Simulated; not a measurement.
# Mg$_{2}$Si: what the fields show

```
CELL_PARAMETERS angstrom
3.19500 3.19500 0.00000
3.19500 -3.19500 0.00000
0.00000 0.00000 -6.39000
ATOMIC_POSITIONS crystal
Mg 0.50000 0.00000 0.75000
Mg 0.00000 0.50000 0.25000
Mg 0.00000 0.50000 0.75000
Mg 0.50000 0.00000 0.25000
Si 0.00000 0.00000 0.99296
Si 0.50000 0.50000 0.49296
```

Space group I4mm; changed on purpose from its base cell (one atom moved).

Computed with DFT PBE, scalar-relativistic, plane waves, PAW.

Core electrons are frozen (PAW), and the valence fields are smoothed inside the atomic spheres.

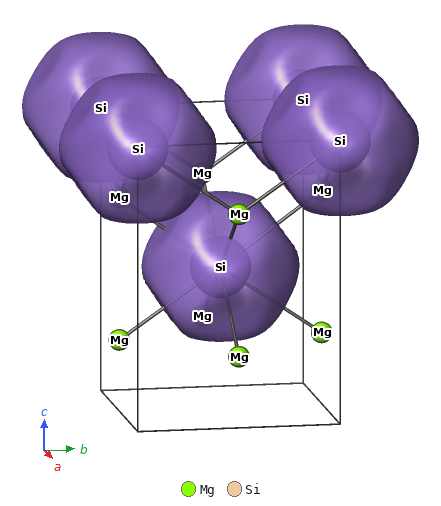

Figure 1. Isosurface of the ELF at 0.6 (purple), seen slightly off an axis. Only the valence region is drawn (cores and ρ < 0.01 e/Å³ removed). Sticks mark near contacts.

Q: Identify the bonds, lone pairs and shells in this picture.

A: The ELF exceeds this value in two regions wrapped around Si (the valence shell of each), counted in one cell of 6 atoms. Any copies at cell faces, edges or corners count once. Along the contacts the grid gives the following. Mg–Si (2.74 Å): the ELF peaks at about 0.85 in the valence shell of Si, 1.1 Å from its nucleus, and is about 0.80 at the midpoint. Mg–Si (2.79 Å): the ELF peaks at about 0.85 in the valence shell of Si, 1.1 Å from its nucleus, and is about 0.80 at the midpoint.

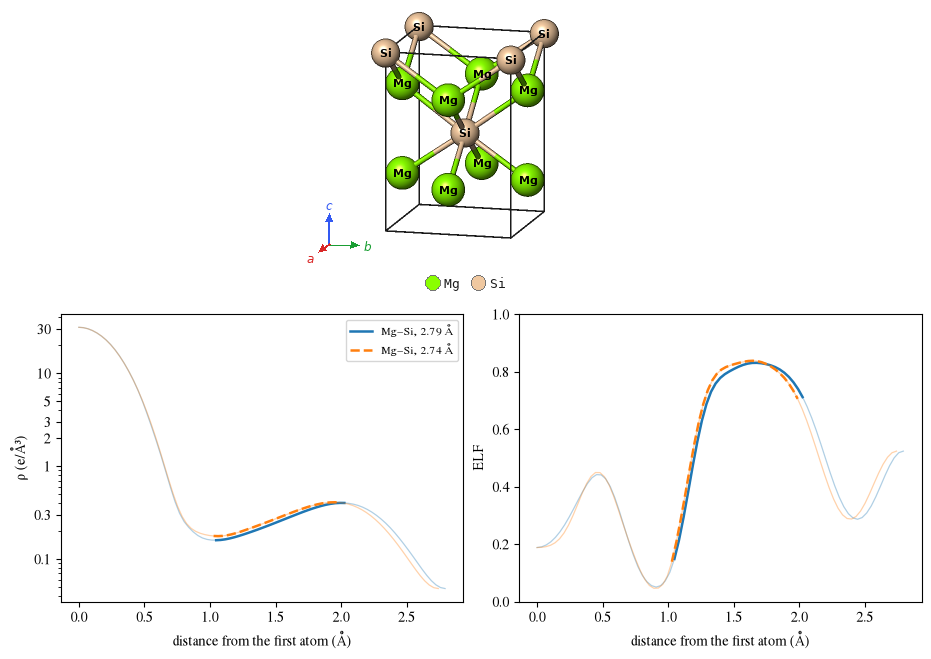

Figure 2. Valence electron density and electron localisation function along straight lines between neighbouring atoms. Thin, pale parts lie inside the atomic spheres. The structure is drawn too.

Q: Compare the contacts.

A: Mg–Si (2.79 Å): ρ is about 0.22 e/Å³ halfway; the ELF peaks at about 0.85 in the valence shell of Si, 1.1 Å from its nucleus, and is about 0.80 at the midpoint.
Mg–Si (2.74 Å): ρ is about 0.23 e/Å³ halfway, with its minimum of 0.18 e/Å³ about 1.1 Å from Mg; the ELF peaks at about 0.85 in the valence shell of Si, 1.1 Å from its nucleus, and is about 0.80 at the midpoint.

Cost: the PBE single point behind this (3 atoms in its input) took 19 s on one thread (processor not recorded). Command: `dft run input.yaml --threads 1 --pin off --max-ram 1331MiB --backend cpu --events-out ev --progress --plain --runs-dir out`. The program was a development build.
